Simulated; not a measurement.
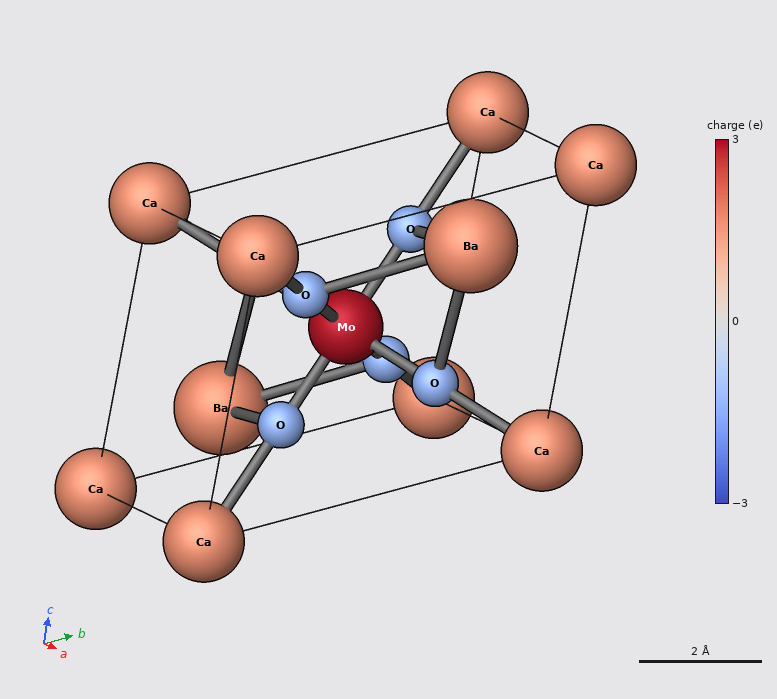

Shown here is a ball-and-stick view of the crystal, taken slightly off an axis. The simulation cell is outlined; an atom on or near a face, edge or corner is repeated at each equivalent position. The atoms of this Ba₂CaMoO₆ cell are coloured by their Bader charge.

The calculation: DFT, PAW plane waves, r2SCAN, with a basis cut at 500 eV, k-points on a 5×5×5 grid, Methfessel-Paxton smearing of 0.16 eV, no spin polarisation.

Question: Who donates electrons here and who accepts them?

Answer: Most positive: Mo; most negative: O. Charges: about Ba +1.6 e; Ca +1.6 e; Mo +2.9 e; O -1.3 e. The transfer is large, as in an ionic solid.

About the cell: it is a structure as deposited in the Crystallography Open Database, scaled to 102.9 % of the listed volume, and it is unrelaxed. It went into a calculation with the program.

Run time: the run behind this (10 atoms in its input) took 86 s of wall time on one thread (processor not recorded). The program was a development build.
